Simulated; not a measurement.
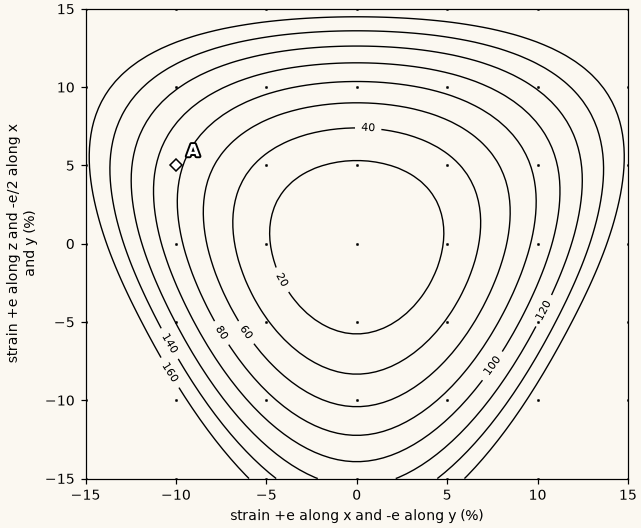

GaAs (F-43m, No. 216; 2 atoms in the cell). The energy is mapped over two homogeneous strains. First axis: strain +e along x and -e along y. Second axis: strain +e along z and -e/2 along x and y. Nothing is relaxed (symmetry fixes all fractional coordinates). The grid has 7 × 7 points; 26 points were computed and 23 follow by symmetry. Points are written as (first, second). Energies are in meV/atom, from the lowest grid point. The band gap closes in part of the range. Level of theory: DFT LDA, scalar-relativistic, plane waves, PAW. Settings: cutoff 420 eV, k-mesh 10×10×10, gaussian smearing 0.05 eV, no spin polarisation.

The picture shows contour lines labelled in meV/atom (none above 160), dots at the grid points, the point A. Between grid points the surface is interpolated.

**Is A at rest? If not, where is it pushed?**

A, at (−10 %, 5 %), is not a stationary point. The computed force is 13 meV/atom for each 1 % towards larger values of the first coordinate and 3.4 meV/atom for each 1 % towards smaller values of the second coordinate.

PAW datasets: the set soft_1.

Time and hardware: the run behind this (2 atoms in its input) took 9.6 min (wall time) on one thread of Arm Neoverse N1. Launch command: `dft run input.yaml --threads 1 --pin off --max-ram 2048MiB --backend cpu --events-out ev --progress --plain --runs-dir out`. The host was shared with other jobs. The program was a development build.
